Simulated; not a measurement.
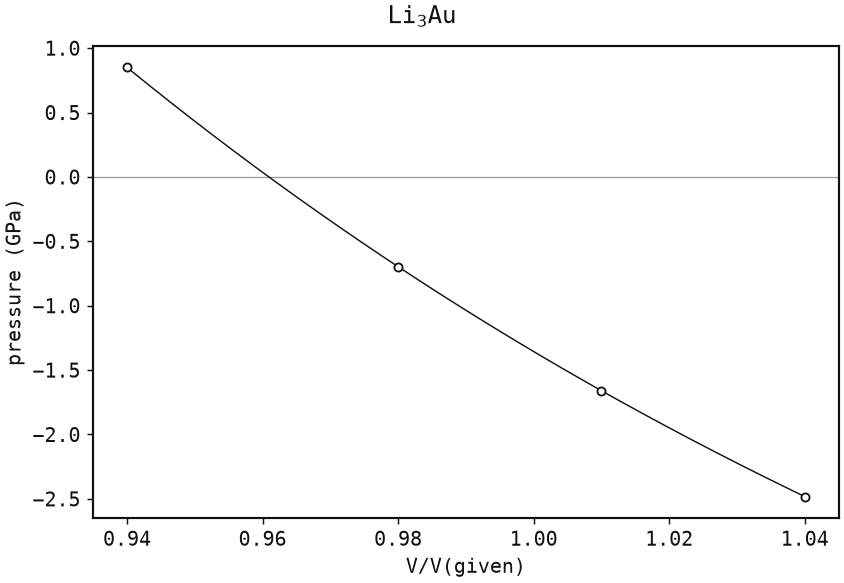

Pressure against V/V(given) for Li₃Au, space group Fm-3m (No. 225).

V(given) is 15.64 Å³/atom.

The pressure falls from 0.850 GPa at V/V(given) 0.94 to −2.482 GPa at 1.04, and changes sign near 0.96.

Computed with an electronic-structure code: periodic Kohn-Sham DFT of a crystal at fixed atoms, scaled to the stated factor times the given cell; pressure positive in compression. Level: PBEsol, no spin-orbit coupling.

- method: frozen-core PAW
- relativity: scalar
- k mesh: 10×10×10
- occupations: Fermi–Dirac
- smearing width: 0.03 eV
- wave cutoff: 420 eV
- PAW set: soft_2

Cell as given: a = 4.456 Å, b = 4.456 Å, c = 4.456 Å, α = 60.00°, β = 60.00°, γ = 60.00°; 4 atoms.

Limits of the calculation: PAW files made with PBE; no spin-orbit coupling on heavy atoms.

Time and hardware: 4 timed runs behind this (inputs of 4 atoms) took 6.5 to 8.2 s of wall time each, on one thread of Arm Neoverse V1. The hosts were shared with other jobs. The program was a development build.
